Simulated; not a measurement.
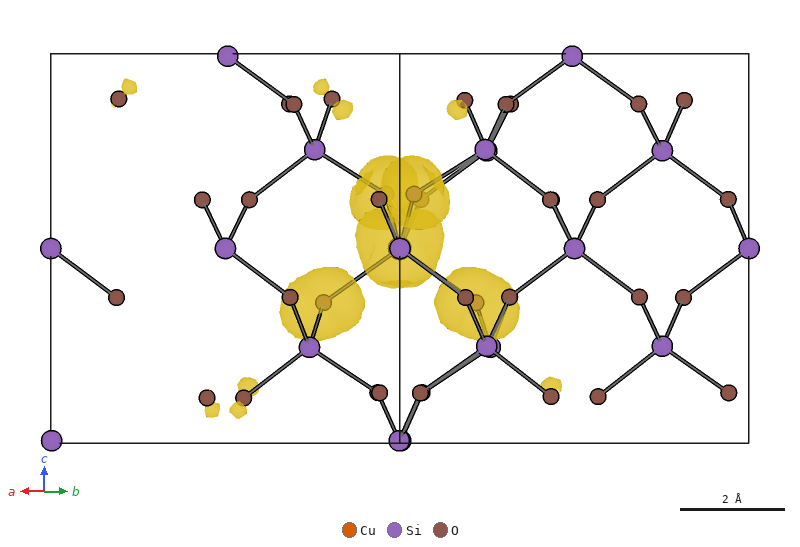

Figure 1: Cu on a silicon site in SiO2 (48-site supercell, relaxed). Density of the Kohn–Sham states between +0.30 and +0.43 eV from the Fermi level (set midway between the highest filled and lowest empty level), scaled to one electron: yellow surface at 0.02 1/Å³, in the supercell (defect at the centre) seen along [110].

Host space group I-42d; k mesh 2×2×2, Gaussian smearing of 0.05 eV; spin-polarised. Periodic copies of the defect are only 9.5 Å apart, so its states may overlap. The defect started at one place with small seeded moments; other sites and spin states weren't tried.

Level of theory: DFT PBE, scalar-relativistic, plane waves, PAW.

In a PAW calculation such maps are meaningful between the atoms, not at the nuclei.

> Is this a localised defect state, and where does it sit?

The summed density of these states is localised: over 95 % of it stands above the even share that like atoms far from the site hold, and about 90 % lies on the five atoms within 1.9 Å of the site, out of 48. The largest shares are on the Cu atom at the site (35 %) and four O atoms 1.8 Å from the site (55 % together).
- Shares are sums over atomic cells sized by the Bader volumes.
- Projected on a minimal set of atomic orbitals, a measure other than the cells, its character is O 2p (65 %) and Cu 3d (30 %).
- The window holds 3 spin-orbitals, empty, all of one spin.
- The perfect supercell's gap on this k mesh is 6.0 eV (semilocal functionals narrow gaps, and a coarse mesh can miss the band edges).

Run times: 54 s (state densities), 7.4 s (perfect supercell) and 3.8 min (neutral defect), on 4 threads of Arm Neoverse V1 (shared host).
